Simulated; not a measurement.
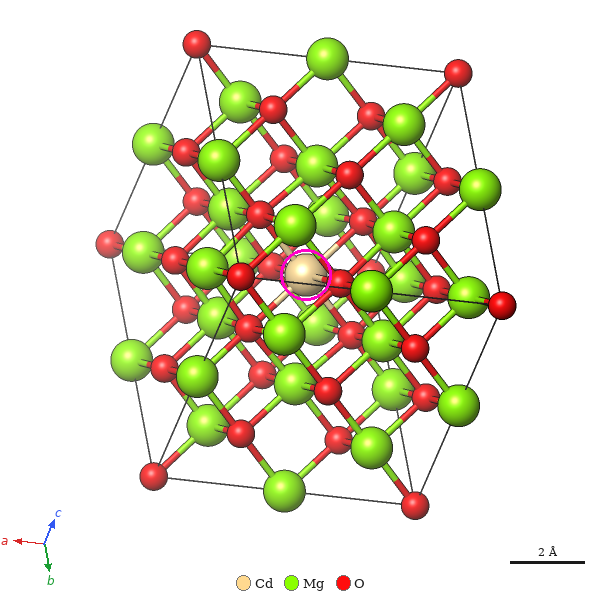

Structure drawing (ball-and-stick), viewed from a general direction. Atoms at the boundary of the supercell (the box) are drawn once for each face, edge or corner they touch. The host is MgO, in a cell of 32 sites, and the cell is neutral. A ring marks the defect's site.

What imperfection does the supercell contain?

Cadmium on a magnesium site (a substitutional impurity). It is bonded to six O in an octahedral arrangement at about 2.2 Å.

The atoms were relaxed in the host's cell with the program, DFT PBEsol, scalar-relativistic, plane waves, PAW.

The PBEsol relaxation behind this (32 atoms in its input) took 6.8 s on 8 threads of Arm Neoverse V1, with a peak memory of 0.81 GiB. The machine was shared, so the time is rough. The program was a development build.
